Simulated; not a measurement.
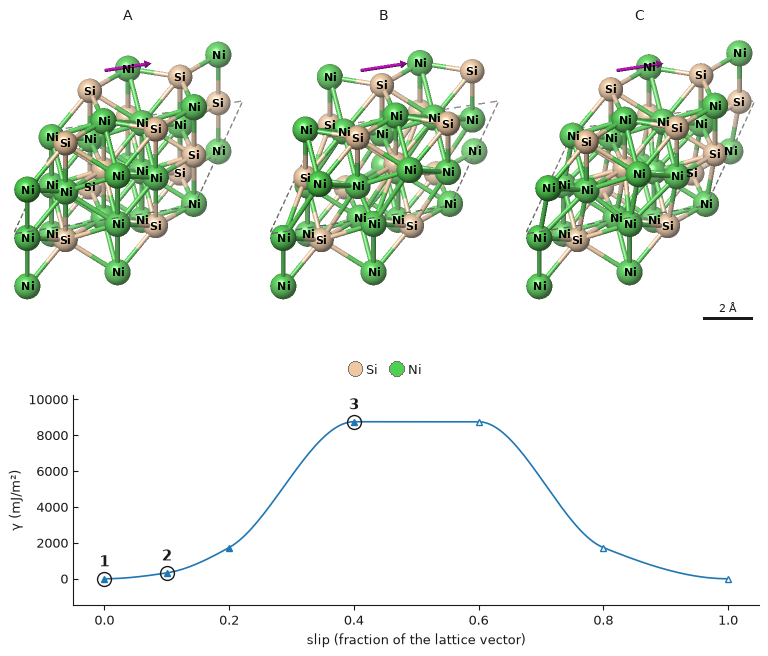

Energy scan for a crystal of SiNi2 (P6_3/mmc), in which the crystal above a cut along the (0 0 1) plane of the conventional cell (between a plane of Ni below and one of Ni/Si above, 1.23 Å apart) is slid rigidly by fractions of an in-plane lattice vector 3.87 Å long (a generalised stacking fault). One cut stands in each cell, which starts 9.8 Å high; nothing is relaxed, and the dashed outline marks the cut, the arrow on top the direction of slip. The frames are shuffled; the numbered points of the plot belong to them. Hollow markers are points alike by symmetry, not computed again. Style: ball-and-stick. Shown: the layers on both sides of the cut, obliquely from above.

Theory: DFT PBEsol, scalar-relativistic, plane waves, PAW. Set-up: plane-wave cutoff 420 eV; k-point mesh 14 × 14 × 5; occupations gaussian; smearing width 0.15 eV; no spin polarisation. Energies (free energies at the smearing named) are counted from the relaxed crystal.

Which frame belongs to which numbered point?

Answer. Point 1 is frame A (the slip 0.00, 0 mJ/m²); 2 is frame C (the slip 0.10, 327 mJ/m²); 3 is frame B (the slip 0.40, 8757 mJ/m²). The curve starts and ends at zero, since a full lattice vector restores the crystal. Its highest computed point is 8757 mJ/m² at slip 0.40 and 0.60. The points are too sparse to place its extrema closely. Relaxation across the fault would lower the values.

Run times: 4 of the runs behind this (PBEsol single point; inputs of 12 atoms) needed 24 s to 4.8 min of wall time each, on 2 threads of Intel Xeon Platinum 8259CL (Skylake/Cascade Lake). Launch command: `dft run input.yaml --threads 2 --pin off --max-ram 5120MiB --backend cpu --events-out ev --progress --plain --runs-dir out`. The hosts were shared, so the times are rough. The program was a development build.
